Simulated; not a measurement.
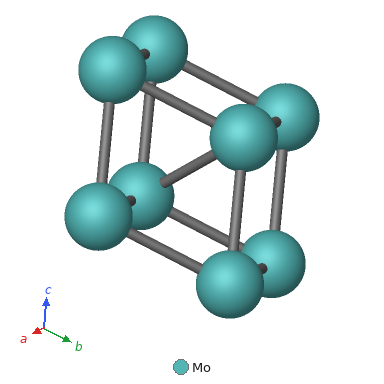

System: Mo, space group Im-3m (No. 229). The picture shows the cell.

Structure:
```xyz
1
Lattice="-1.5710 1.5710 1.5710 1.5710 -1.5710 1.5710 1.5710 1.5710 -1.5710" Properties=species:S:1:pos:R:3 pbc="T T T"
Mo    0.0000    0.0000    0.0000
```

Method: biaxial strain in the xy plane and strain along z of a crystal, fractional coordinates fixed, by plane-wave density functional theory with PAW datasets, free energies less that of the undisturbed cell. Level: r2SCAN, no spin polarisation.

wave cutoff 500 eV; k mesh 22×22×22; occupations Gaussian; smearing width 0.15 eV; k shift (0, 0, 0) (mesh steps); start as given.

Predict the map of the energy change over strain zz and strain xx = yy. The grid: strain zz −0.08, −0.04, 0, 0.04, 0.08 ; strain xx = yy −0.08, −0.04, 0, 0.04, 0.08.

At the origin the energy is lower than all eight neighbouring grid points, so a minimum lies at or close to the given structure. The energy change is least, 0 meV/atom, at strain zz of 0 and strain xx = yy of 0, and largest, 1056 meV/atom, at strain zz of −0.08 and strain xx = yy of −0.08. Near the origin the softest direction lies along strain zz, turned by about 19° so that strain xx = yy takes the opposite sign; the curvature across the valley is 3.8 times that along it.

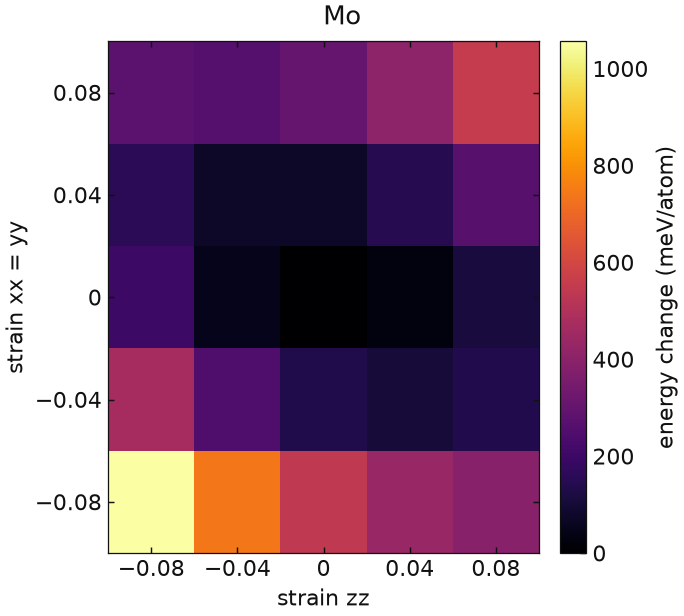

Note: reference crystal is not relaxed.

Time and hardware: 25 of the runs behind this (r2SCAN single point) needed 3.8 to 17 s of wall time each (median 12 s), on one thread of Arm Neoverse V1 or Intel Xeon Platinum 8488C (Sapphire Rapids). Launch command: `dft run input.yaml --threads 1 --pin off --max-ram 2560MiB --backend cpu --events-out ev --progress --plain --runs-dir out`. The hosts were shared with other jobs. The program was a development build.
